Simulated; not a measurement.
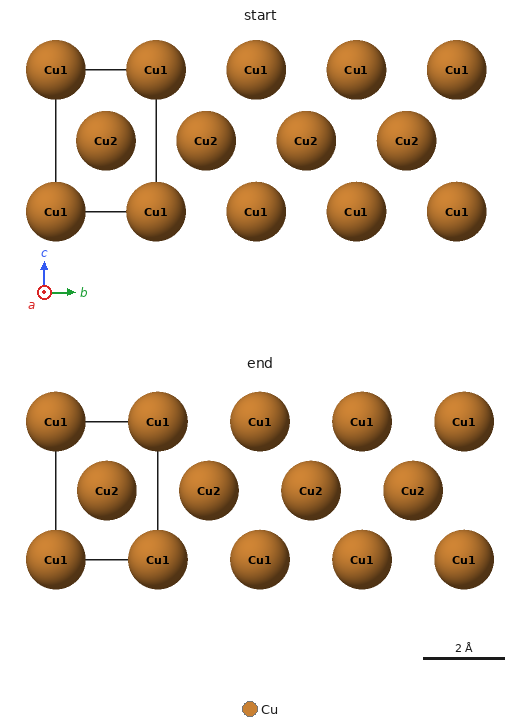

The structure of a crystal of Cu (set up in Immm) before (top) and after (bottom) a relaxation, at one scale.

A spheres-only model of the cell of the calculation, repeated 1 × 4 × 1 with one cell outlined, seen along the a axis.

Case: uniaxial strain along a of +4.0 %; b, c and atoms relaxed.

All numbers below come from DFT r2SCAN, scalar-relativistic, plane waves, PAW. (plane-wave cutoff 500 eV; k-point mesh 20 × 20 × 14; occupations gaussian; smearing width 0.1 eV; no spin polarisation; cell relaxed at fixed a, angles; force threshold 0.008 eV/Å; at most 40 steps)

Q: Summarise the run.

A: The run was cut off at its time limit before it had confirmed the relaxation, so the last structure need not be the relaxed one. No atom moves by more than 0.005 Å relative to the cell. The volume changes by −0.8 %, with a unchanged at 2.630 Å, b 2.504 → 2.550 Å (+1.9 %), c 3.541 → 3.449 Å (−2.6 %). Near-neighbour distances that change, for instance: Cu1–Cu1 2.504 → 2.550 Å, Cu1–Cu2 2.536 → 2.516 Å. The space group stays Immm (No. 71). The energy falls by 5.9 meV per cell of the calculation in 4 geometry steps. All forces vanish by symmetry, so only the cell relaxes. The pressure goes from −2.67 to −1.60 GPa. The run took 5.1 min on 1 thread of Arm Neoverse V2 (shared host), peak memory 0.81 GiB.
